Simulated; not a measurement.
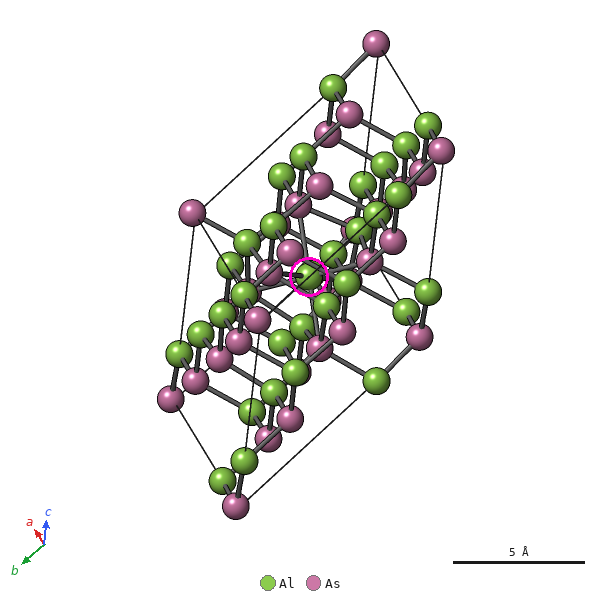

Shown here is a ball-and-stick view of the crystal, taken from a general direction. The supercell is outlined; an atom on or near a face, edge or corner is repeated at each equivalent position. The host is AlAs, in a cell of 32 sites, and the cell carries a charge of +3. A ring marks the defect's site.

### Where does the cell differ from the host, and how?

An interstitial aluminium atom. It is bonded to six As in an octahedral arrangement at about 2.8 Å. Some metal-metal contacts may not be counted.

The atoms were relaxed in the host's cell with DFT PBE, scalar-relativistic, plane waves, PAW.

Run time: a run of the PBE relaxation behind this (33 atoms in its input) took 44 s (wall time) on 4 threads of Arm Neoverse V1, with a peak memory of 1.6 GiB. The machine was shared, and the program was a development build.
